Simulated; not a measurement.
Run report: ZnSn₂N₂, geometry relaxation

The run: geometry relaxation of ZnSn₂N₂ (C2, 5 atoms in the cell). Method and program: DFT PBE, scalar-relativistic, plane waves, PAW, no spin polarisation.

The structure comes from a database or a generator, so it may or may not be a known phase. Figures and captions count atoms from 1; the log counts them from 0 in places.

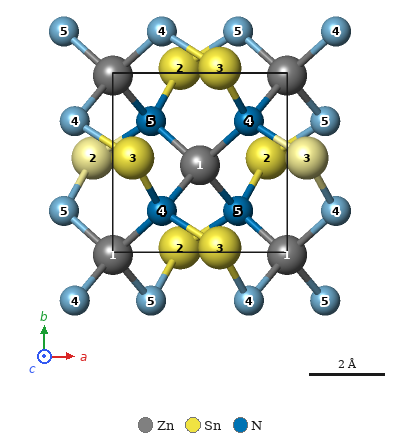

The input geometry (ball-and-stick view of the cell 2 times as large as that of the calculation, set on its symmetry axes, along the c axis; neighbours outside the cell are drawn fainter; atoms are numbered from 1 in the order of the input).

**Input**
```yaml
crystal:
  lattice:
    - [2.3646761796, -2.417354847, 0.0]
    - [2.3646761796, 2.417354847, 0.0]
    - [-0.9464419433, 0.0, 7.6350924177]
  atoms:
    - { symbol: Zn, position: [0.0143592806, 0.9856407194, 0.5] }
    - { symbol: Sn, position: [0.3602797319, 0.4123740753, 0.1817802822] }
    - { symbol: Sn, position: [0.5876259247, 0.6397202681, 0.8182197178] }
    - { symbol: "N", position: [0.0496403173, 0.5121638417, 0.6533486941] }
    - { symbol: "N", position: [0.4878361583, 0.9503596827, 0.3466513059] }
basis:
  ecutwfc: 420
kpoints:
  mp_grid: { grid: [6, 6, 2] }
hamiltonian:
  xc: pbe
scf:
  occupations: { method: gaussian, width: 0.1 }
  lower_state_search: "off"
output:
  forces: true
  stress: true
  eigenvalues: true
relax:
  adjacent_minimum: "off"
  f_tol: 0.04
  max_steps: 70
  cell: { stress_tol: 0.4 }
```

Launch command:
```bash
dft run input.yaml --threads 1 --pin off --max-ram 2560MiB --backend cpu --events-out ev --progress --plain --runs-dir out
```

**The program's output**
```
Engine: dft, x86_64-unknown-linux-gnu
Pseudopotentials: kind: paw
Pseudopotential: Zn, paw, valence charge 12, recommended cutoff 420 eV (normal), Zn.paw
Pseudopotential: Sn, paw, valence charge 14, recommended cutoff 420 eV (normal), Sn.paw
Pseudopotential: N, paw, valence charge 5, recommended cutoff 420 eV (normal), N.paw
Functional definition: PBE
  parameter kappa = 0.804
  parameter beta = 0.06672455060314922
  exchange = pbe_x(kappa = kappa, mu = beta*pi^2/3)
  correlation = pbe_c(beta = beta)
Crystal: 5 atoms, lattice volume = 87.288 Å³
Basis set: ecut = 420 eV, 1711 PW (Γ), exchange–correlation on 48×48×108 points (8 copies of the dense FFT grid, shifted against one another)
Bands: 30, of which v1, the nominal top of the filled ones, is band 25 counted from 1 (24 counted from 0)
Symmetry: 2 space group operations
Space group: C2 (ITA 5), of the structure as read, at distance tolerance 4.4e-5 Å
k-points: 26 of 72 (time reversal used)
Non-local potential: Zn, projectors of the file, l = 0: 2, l = 1: 2, l = 2: 3, l = 3: 1
Non-local potential: Sn, projectors of the file, l = 0: 2, l = 1: 2, l = 2: 2, l = 3: 2
Non-local potential: N, projectors of the file, l = 0: 2, l = 1: 2, l = 2: 1
PAW form: soft (Blöchl's): semilocal exchange-correlation on the pseudo side does not see the compensation charge
PAW one-centre angular grid: Zn, 590 points (default); XC on 64 Gauss nodes
PAW one-centre angular grid: Sn, 590 points (default); XC on 64 Gauss nodes
PAW one-centre angular grid: N, 110 points (default); XC on 64 Gauss nodes
Initial density: superposition of atomic densities (neutral atoms: chi_scale 0, normalization atom), corrected by the library's trained network
Initial wavefunctions: pseudopotential atomic-orbital guess
Functional: x = pbe(κ = 0.804, μ = 0.2195149727645171), c = pbe(β = 0.06672455060314922)
SCF iter   1: F=—  HF=-16134.247053 eV  |F-HF|=—  |Δ(HF+E_count)|=         —  Δρ=3.43e-3  dr2=2.41e-2  ethr=1.77e-3  ⟨swp⟩=6.2  Hψ=3597  notcnv=0
preconditioner: auto → Resta (q_TF=auto, 2.486 Å⁻¹)  ε∞=4.3  [insulator: Δε(μ)=0.097 eV  Ē_g=15.540 eV  σ=0.100 eV  W_gap=0.50  n_scr=22 (ndim 8)  ℏωp=28.1 eV  f_vac=0.001  D(μ)=1.39/eV (n_scr^D=4)  ε∞_Penn≈4.3]
SCF iter   2: F=—  HF=-16134.242359 eV  |F-HF|=—  |Δ(HF+E_count)|=   4.69e-3  Δρ=1.69e-3  dr2=4.41e-3  ethr=4.82e-5  ⟨swp⟩=2.4  Hψ=1462  notcnv=0
preconditioner: auto → Kerker (q_TF=auto, 2.486 Å⁻¹)  [metal: Δε(μ)=0.090 eV  Ē_g=15.535 eV  σ=0.100 eV  W_gap=0.47  n_scr=22 (ndim 8)  ℏωp=28.1 eV  f_vac=0.000  D(μ)=1.50/eV (n_scr^D=4)]
SCF iter   3: F=—  HF=-16134.241806 eV  |F-HF|=—  |Δ(HF+E_count)|=   5.54e-4  Δρ=6.57e-4  dr2=6.31e-4  ethr=8.83e-6  ⟨swp⟩=2.5  Hψ=1274  notcnv=0
SCF iter   4: F=—  HF=-16134.241724 eV  |F-HF|=—  |Δ(HF+E_count)|=   8.12e-5  Δρ=2.31e-4  dr2=8.13e-5  ethr=1.26e-6  ⟨swp⟩=2.8  Hψ=1331  notcnv=0
SCF iter   5: F=—  HF=-16134.241724 eV  |F-HF|=—  |Δ(HF+E_count)|=   4.04e-7  Δρ=1.09e-4  dr2=1.25e-5  ethr=1.63e-7  ⟨swp⟩=2.6  Hψ=1382  notcnv=0
SCF iter   6: F=—  HF=-16134.241721 eV  |F-HF|=—  |Δ(HF+E_count)|=   3.11e-6  Δρ=5.92e-5  dr2=2.76e-6  ethr=2.49e-8  ⟨swp⟩=2.1  Hψ=1116  notcnv=0
SCF iter   7: F=—  HF=-16134.241721 eV  |F-HF|=—  |Δ(HF+E_count)|=   4.04e-7  Δρ=1.65e-5  dr2=2.78e-7  ethr=5.53e-9  ⟨swp⟩=2.0  Hψ=1413  notcnv=0
SCF iter   8: F=-16134.241721 eV  HF=-16134.241721 eV  |F-HF|=9.74e-9  |Δ(HF+E_count)|=   1.26e-7  Δρ=5.63e-6  dr2=3.54e-8  ethr=2.00e-10  ⟨swp⟩=8.5  Hψ=3403  notcnv=0
SCF 1 converged in 8 iterations: F = -16134.241721 eV  dr2 = 3.54e-8
  greatest PAW one-centre occupation: 0.992 electrons in one spin orbital (limit 2), on the Sn atom at site 2 (counted from 0), in its partial waves of l = 2
relax step   1: F+E_penalty+E_count = -16134.24172065 eV  Δ(F+E_penalty+E_count) = +0.000e0 eV  max|allowed force component| = 6.176e-2 eV/Å  Δτ_max = 0.0000 Å  P = +0.247 GPa  Ω = 87.288 Å³  (8 SCF iters, dr2 threshold 1.00e-7 eV, accepted)
Crystal: 5 atoms, lattice volume = 87.003 Å³
Basis set: ecut = 420 eV, 1713 PW (Γ), exchange–correlation on 48×48×108 points (8 copies of the dense FFT grid, shifted against one another)
Initial density: handed on by an earlier stage of this run
Initial wavefunctions: those handed on with the density
iter 1 solved again at ethr=6.18e-6 eV; its pass at ethr=3.10e-3 eV (dr2=3.09e-3 eV) is discarded
SCF iter   1: F=—  HF=-16134.246051 eV  |F-HF|=—  |Δ(HF+E_count)|=         —  Δρ=1.76e-3  dr2=2.95e-3  ethr=6.18e-6  ⟨swp⟩=2.0  Hψ=4662  notcnv=0
preconditioner: auto → Kerker (q_TF=auto, 2.488 Å⁻¹)  [metal: Δε(μ)=0.089 eV  Ē_g=15.539 eV  σ=0.100 eV  W_gap=0.47  n_scr=20 (ndim 8)  ℏωp=28.1 eV  f_vac=0.001  D(μ)=1.29/eV (n_scr^D=2)]
SCF iter   2: F=—  HF=-16134.245652 eV  |F-HF|=—  |Δ(HF+E_count)|=   3.98e-4  Δρ=9.11e-4  dr2=8.11e-4  ethr=5.90e-6  ⟨swp⟩=1.4  Hψ=1033  notcnv=0
SCF iter   3: F=—  HF=-16134.245570 eV  |F-HF|=—  |Δ(HF+E_count)|=   8.21e-5  Δρ=3.21e-4  dr2=1.76e-4  ethr=1.62e-6  ⟨swp⟩=2.6  Hψ=1473  notcnv=0
SCF iter   4: F=—  HF=-16134.245530 eV  |F-HF|=—  |Δ(HF+E_count)|=   3.99e-5  Δρ=1.49e-4  dr2=3.66e-5  ethr=3.52e-7  ⟨swp⟩=2.2  Hψ=1090  notcnv=0
SCF iter   5: F=—  HF=-16134.245527 eV  |F-HF|=—  |Δ(HF+E_count)|=   3.57e-6  Δρ=1.01e-4  dr2=1.02e-5  ethr=7.31e-8  ⟨swp⟩=2.0  Hψ=1101  notcnv=0
SCF iter   6: F=—  HF=-16134.245524 eV  |F-HF|=—  |Δ(HF+E_count)|=   3.32e-6  Δρ=3.65e-5  dr2=4.16e-6  ethr=2.03e-8  ⟨swp⟩=2.0  Hψ=1094  notcnv=0
SCF iter   7: F=—  HF=-16134.245523 eV  |F-HF|=—  |Δ(HF+E_count)|=   2.92e-7  Δρ=1.43e-5  dr2=6.34e-7  ethr=8.32e-9  ⟨swp⟩=1.8  Hψ=809  notcnv=0
SCF iter   8: F=-16134.245523 eV  HF=-16134.245523 eV  |F-HF|=1.22e-8  |Δ(HF+E_count)|=   3.80e-8  Δρ=4.80e-6  dr2=3.84e-8  ethr=1.00e-9  ⟨swp⟩=5.9  Hψ=3067  notcnv=0
SCF 2 converged in 8 iterations: F = -16134.245523 eV  dr2 = 3.84e-8
relax step   2: F+E_penalty+E_count = -16134.24552321 eV  Δ(F+E_penalty+E_count) = -3.803e-3 eV  max|allowed force component| = 3.061e-2 eV/Å  Δτ_max = 0.0213 Å  P = +0.129 GPa  Ω = 87.003 Å³  energy of the carried Pulay correction = +5.420e-4 eV  (8 SCF iters, dr2 threshold 5.00e-7 eV, accepted)
Initial wavefunctions: pseudopotential atomic-orbital guess (no wavefunctions were taken with the density)
iter 1 solved again at ethr=4.32e-7 eV; its pass at ethr=3.10e-3 eV (dr2=2.16e-4 eV) is discarded
SCF iter   1: F=—  HF=-16134.245090 eV  |F-HF|=—  |Δ(HF+E_count)|=         —  Δρ=9.05e-5  dr2=3.59e-7  ethr=4.32e-7  ⟨swp⟩=2.9  Hψ=5308  notcnv=0
preconditioner: auto → Kerker (q_TF=auto, 2.488 Å⁻¹)  [metal: Δε(μ)=0.086 eV  Ē_g=15.545 eV  σ=0.100 eV  W_gap=0.46  n_scr=20 (ndim 8)  ℏωp=28.1 eV  f_vac=0.001  D(μ)=1.30/eV (n_scr^D=2)]
SCF iter   2: F=—  HF=-16134.245116 eV  |F-HF|=—  |Δ(HF+E_count)|=   2.67e-5  Δρ=4.68e-5  dr2=1.08e-7  ethr=7.18e-10  ⟨swp⟩=2.9  Hψ=1577  notcnv=0
SCF iter   3: F=—  HF=-16134.245133 eV  |F-HF|=—  |Δ(HF+E_count)|=   1.64e-5  Δρ=1.46e-5  dr2=2.30e-8  ethr=2.16e-10  ⟨swp⟩=2.0  Hψ=1167  notcnv=0
SCF iter   4: F=—  HF=-16134.245134 eV  |F-HF|=—  |Δ(HF+E_count)|=   1.63e-6  Δρ=2.14e-6  dr2=9.11e-9  ethr=4.60e-11  ⟨swp⟩=2.0  Hψ=1167  notcnv=0
SCF iter   5: F=—  HF=-16134.245134 eV  |F-HF|=—  |Δ(HF+E_count)|=   4.75e-9  Δρ=1.41e-6  dr2=3.78e-9  ethr=1.82e-11  ⟨swp⟩=2.0  Hψ=903  notcnv=0
SCF iter   6: F=-16134.245134 eV  HF=-16134.245134 eV  |F-HF|=5.31e-10  |Δ(HF+E_count)|=   1.04e-8  Δρ=4.11e-7  dr2=7.82e-10  ethr=6.40e-12  ⟨swp⟩=4.8  Hψ=2592  notcnv=0
SCF 3 converged in 6 iterations: F = -16134.245134 eV  dr2 = 7.82e-10
  greatest PAW one-centre occupation: 0.992 electrons in one spin orbital (limit 2), on the Sn atom at site 1 (counted from 0), in its partial waves of l = 2
relax step   3: F+E_penalty+E_count = -16134.24513425 eV  Δ(F+E_penalty+E_count) = +3.890e-4 eV  max|allowed force component| = 3.066e-2 eV/Å  Δτ_max = 0.0000 Å  P = +0.123 GPa  Ω = 87.003 Å³  stress off target by 3.17e-1 GPa  SCF on the basis re-selected at this cell (its energy is not comparable with the rows above)  (6 SCF iters)
```

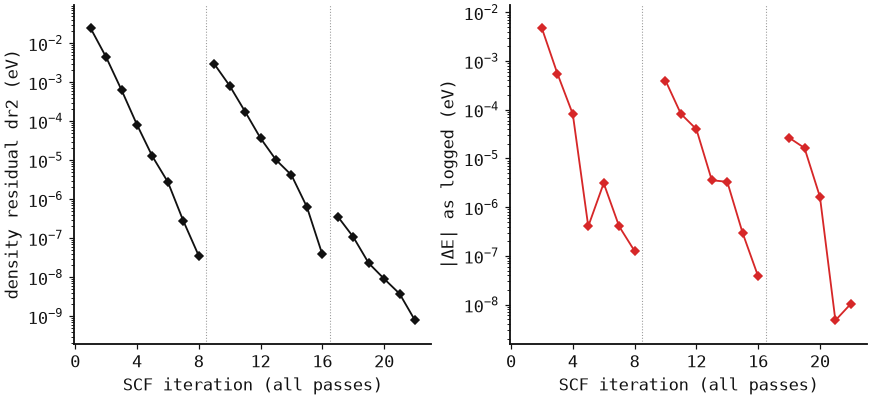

Convergence of the self-consistent field: density residual dr2 and size of the energy change against the SCF iteration. The dotted lines part the SCF passes of the relaxation: geometry steps, rejected trials and re-solves on a re-selected basis. The passes take 8, 8 and 6 iterations.

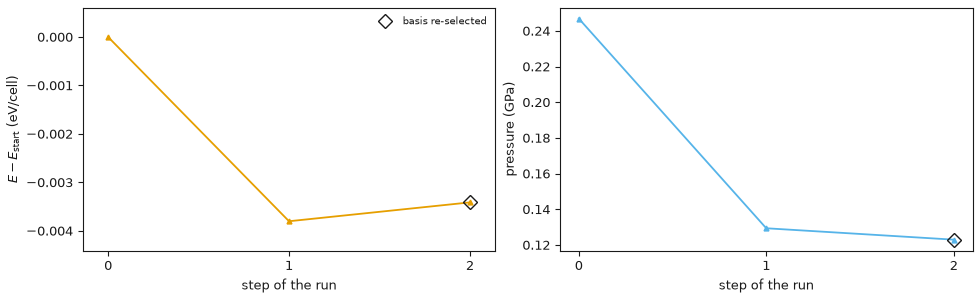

Progress of the relaxation, step by step (the first geometry is step 0 here and step 1 in the log).

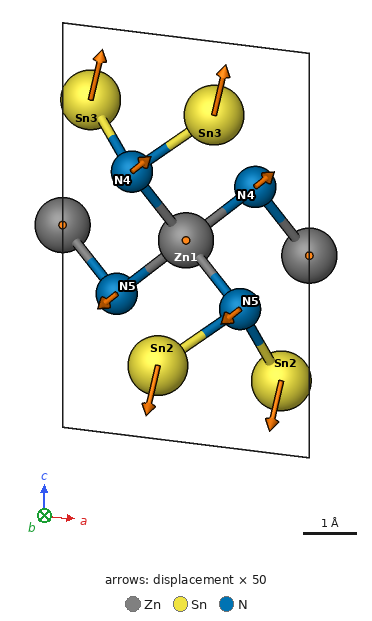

The starting structure with the displacements (without the part carried along by the change of the cell) as orange arrows, magnified 50 times (ball-and-stick view of the cell 2 times as large as that of the calculation, set on its symmetry axes, along the b axis). After 1 geometry step the energy has fallen by 3.8 meV per cell of the calculation. The largest force component goes from 0.062 to 0.031 eV/Å. The pressure goes from 0.25 to 0.12 GPa. The largest moves relative to the cell, 0.021 Å, are those of Sn2 and Sn3. By element the largest moves are Sn 0.021 Å, N 0.011 Å, Zn 0.003 Å. Cell: a 4.729 → 4.736 Å (+0.1 %), b 4.835 → 4.853 Å (+0.4 %), c 7.694 → 7.639 Å (−0.7 %), β 97.1° → 97.7°. Volume −0.3 %. Among the contacts that change: Sn2–N5 2.124 → 2.130 Å. The space group stays C2 (No. 5). A last SCF at the same geometry on a re-selected plane-wave basis shifts the energy by +0.4 meV per cell of the calculation. (Atoms are counted from 1 in the order of the input.)

```
basis re-selected at this cell: Δ(F+E_penalty+E_count) = +3.890e-4 eV, ΔP = -0.006 GPa vs the last step (what re-selecting the basis moved, of the pressure what is left beyond the Pulay correction that the steps carried, after the strain that the cell walked since its last selection, with what the two solves' SCF thresholds leave and, on support functions, any second-order correction that the steps lacked; it is no measure of the basis error at this ecutwfc). This SCF's stress stands 3.17e-1 GPa from its target on what of the cell is left free (relax.cell.stress_tol is 4.00e-1 GPa) and its largest allowed force component is 3.07e-2 eV/Å (relax.f_tol is 4.00e-2 eV/Å): within both
SCF converged after 6 iterations
Free energy (F): -16134.245134 eV
Harris-Foulkes:  -16134.245134 eV  (|F-HF|=5.31e-10)
Internal energy: -16134.238612 eV  (E = F + TS)
E sigma→0 (E₀):  -16134.241873 eV
Entropy (-TS):   -0.006522 eV (-1.304 meV/atom)
Fermi energy:    9.461087 eV
--- Per-component energies (eV) ---
  E_band       = -127.145340
  E_kinetic    = 760.014502
  E_local      = -4023.037509  (includes V_loc(G=0)·N_el)
  E_nonlocal   = 643.230786
  E_hartree    = 2018.174925
  E_xc         = -1019.854554
  E_vxc        = -393.611027  (∫ρ·V_xc dr)
  E_paw        = -10357.796020  (= ΣΔE_a)
  E_vpaw       = -1150.092312  (= ΣTr[D̂ρ^β])
  E_aug_tail   = -0.000191  (compensation charges beyond the density's cutoff)
  E_ewald      = -4154.970552
  E_smearing   = -0.006522  (= −TS)
  E_closure    = -0.000000  (closes the sum)
  Σ components = -16134.245134   (vs F -16134.245134, Δ=0.00e0)
--- Forces (eV/Å), atoms counted from 1 ---
  atom   1  Zn     0.00000000     0.01888551    -0.00000000
  atom   2  Sn     0.00007126     0.00181147     0.03066459
  atom   3  Sn    -0.00007126     0.00181147    -0.03066459
  atom   4  N      0.01526456    -0.01125454    -0.00077984
  atom   5  N     -0.01526456    -0.01125454     0.00077984
  max |Σ_I F_I| component: 6.20e-7 eV/Å
--- Stress (GPa, compression-positive) ---
        0.102686      -0.000000      -0.248518
       -0.000000       0.237500       0.000000
       -0.248518       0.000000       0.028742
  P = ⅓ Tr σ = 0.1230 GPa (1.230 kbar)
--- Band table (eV; the first three rows and the last of 26) ---
  k-point 0: bands = ["-12.0149", "-11.9940", "-11.8736", "-11.7860", "-11.7682", "-11.7410", "-11.7266", "-11.7170", "-11.7040", "-11.7039", "-5.7577", "-5.0488", "0.8837", "2.4069", "3.1428", "3.1521", "3.4677", "3.7458", "5.1837", "6.2267", "6.7706", "6.7928", "8.1911", "8.2980", "9.9069", "10.2600", "13.0210", "14.3364", "15.1320", "15.5991"]
  k-point 1: bands = ["-12.0139", "-11.9953", "-11.8731", "-11.7868", "-11.7678", "-11.7415", "-11.7269", "-11.7170", "-11.7037", "-11.7032", "-5.6905", "-5.1466", "1.0292", "2.6197", "3.1463", "3.1546", "3.5449", "3.7452", "4.1008", "6.7374", "6.7624", "7.3862", "8.2405", "8.3242", "8.6199", "10.9342", "13.4918", "14.3909", "14.8837", "15.6438"]
  k-point 2: bands = ["-11.9898", "-11.9703", "-11.8735", "-11.7986", "-11.7743", "-11.7431", "-11.7371", "-11.7261", "-11.7108", "-11.6903", "-5.5593", "-4.9117", "1.1375", "2.4658", "3.1387", "3.1684", "3.4868", "3.6939", "4.6325", "5.8233", "6.5868", "6.9573", "7.7103", "8.3186", "9.5502", "11.1705", "12.2459", "13.7416", "14.7779", "15.2115"]
  k-point 25: bands = ["-11.9434", "-11.8780", "-11.8729", "-11.8396", "-11.8387", "-11.8011", "-11.7633", "-11.7100", "-11.6183", "-11.6166", "-4.0289", "-4.0231", "2.2554", "2.8977", "3.3801", "3.4812", "3.6555", "3.6574", "4.2352", "4.8128", "5.6559", "5.9712", "6.5279", "7.5842", "8.1813", "8.2624", "10.3596", "11.6760", "13.7463", "13.9385"]
--- Relaxed structure (2 steps of the walk, 2 accepted, 1 SCFs on fresh bases) ---
  F+E_penalty+E_count = -16134.24513425 eV   max|allowed force component| = 3.066e-2 eV/Å   (the final SCF, on the basis selected at the relaxed cell)
  cell:  # Å, volume = 87.0030 Å³
    - [2.368024632769644, -2.4266856704218185, -0.01176534765811889]
    - [2.368024632769644, 2.4266856704218185, -0.0117653476581189]
    - [-0.98577021751502, -1.3332567604853412e-17, 7.57504787120289]
  atoms:
    - { symbol: Zn, position: [0.013765554428290347, 0.9862344455717097, 0.5] }
    - { symbol: Sn, position: [0.3606461070718428, 0.41000564877014384, 0.17914077861072364] }
    - { symbol: Sn, position: [0.5899943512298561, 0.6393538929281573, 0.8208592213892764] }
    - { symbol: N, position: [0.05019201254699732, 0.5148566124769864, 0.6542616935894425] }
    - { symbol: N, position: [0.4851433875230134, 0.9498079874530025, 0.3457383064105574] }
```

**Trajectory as extended XYZ (Å, eV, eV/Å), 3 frames, from step=1 to step=3**
```
5
Lattice="2.3647 -2.4174 0.0000 2.3647 2.4174 0.0000 -0.9464 0.0000 7.6351" Properties=species:S:1:pos:R:3:forces:R:3 step=1 energy=-16134.24172 pressure_GPa=0.25
Zn    1.8915    2.3479    3.8175    0.0000   0.0344   0.0000
Sn    1.6550    0.1259    1.3879    0.0618   0.0239  -0.0392
Sn    2.1279    0.1259    6.2472   -0.0618   0.0239   0.0392
N     0.7101    1.1181    4.9884    0.0365  -0.0411  -0.0079
N     3.0728    1.1181    2.6467   -0.0365  -0.0411   0.0079
5
Lattice="2.3680 -2.4267 -0.0118 2.3680 2.4267 -0.0118 -0.9858 0.0000 7.5750" Properties=species:S:1:pos:R:3:forces:R:3 step=2 energy=-16134.24552 pressure_GPa=0.13
Zn    1.8751    2.3599    3.7758    0.0000   0.0190   0.0000
Sn    1.6483    0.1198    1.3479   -0.0001   0.0017   0.0306
Sn    2.1019    0.1198    6.2036    0.0001   0.0017  -0.0306
N     0.6931    1.1276    4.9494    0.0151  -0.0113  -0.0006
N     3.0572    1.1276    2.6021   -0.0151  -0.0113   0.0006
5
Lattice="2.3680 -2.4267 -0.0118 2.3680 2.4267 -0.0118 -0.9858 0.0000 7.5750" Properties=species:S:1:pos:R:3:forces:R:3 step=3 energy=-16134.24513 pressure_GPa=0.12
Zn    1.8751    2.3599    3.7758    0.0000   0.0189   0.0000
Sn    1.6483    0.1198    1.3479    0.0001   0.0018   0.0307
Sn    2.1019    0.1198    6.2036   -0.0001   0.0018  -0.0307
N     0.6931    1.1276    4.9494    0.0153  -0.0113  -0.0008
N     3.0572    1.1276    2.6021   -0.0153  -0.0113   0.0008
```

**Key numbers**

```tsv
quantity	value
outcome	converged
space group (tolerance 0.01 Å)	C2 (5)
electrons treated	50
free energy	−16134.2451 eV
Fermi energy	9.461 eV
gap on the k-point mesh	none (metallic)
pressure	0.12 GPa
final volume	87.00 Å³
largest force (length of the vector) at the end	0.031 eV/Å
final cell	a = 3.391 Å, b = 3.391 Å, c = 7.639 Å, α = 95.37°, β = 95.37°, γ = 91.40°
hardware	1 thread of Intel Xeon (Granite Rapids), 32 GiB of memory available, shared host
wall time	10 s
peak memory	0.44 GiB
```
